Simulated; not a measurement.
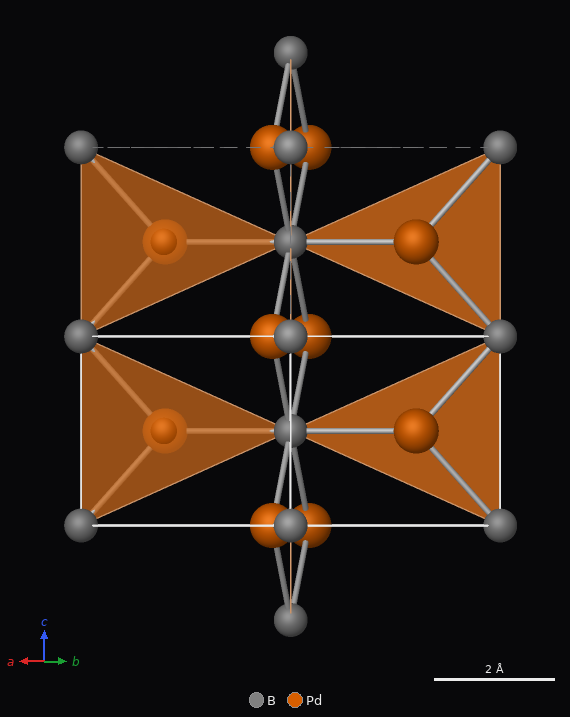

A polyhedral picture of a crystal structure, seen along [110]. Shown are 1×1×2 repeats of the conventional unit cell, one of them outlined in solid lines. A few atoms beyond the faces are included.

Cell dimensions are a = 4.772 Å, b = 5.143 Å, c = 3.156 Å, α = 90.00°, β = 90.00°, γ = 90.00°.

The composition is BPd2.

Which atoms are bonded to Pd?

Answer. Three B at about 2.1 Å. Some metal-metal contacts may not be counted.

Describe the environment of the B atoms.

Answer. Each B has six Pd in an octahedral arrangement at about 2.1 Å.

Is the bonded network molecular, chain-like, layered or three-dimensional?

Answer. The bonds build a three-dimensional framework.

The initial geometry was a structure as deposited in the Crystallography Open Database. Earlier steps of the study, as a rule a relaxation of our own, may have changed the cell and positions, so they can lie some per cent off the listed ones. A calculation with the program used it as input.

Run time: the PBE single point behind this (12 atoms in its input) took 35 s on one thread of Arm Neoverse N1, with a peak memory of 0.57 GiB. Command: `dft run input.yaml --threads 1 --pin off --max-ram 2560MiB --backend cpu --events-out ev --progress --plain --runs-dir out`. The host was shared, and the program was a development build.
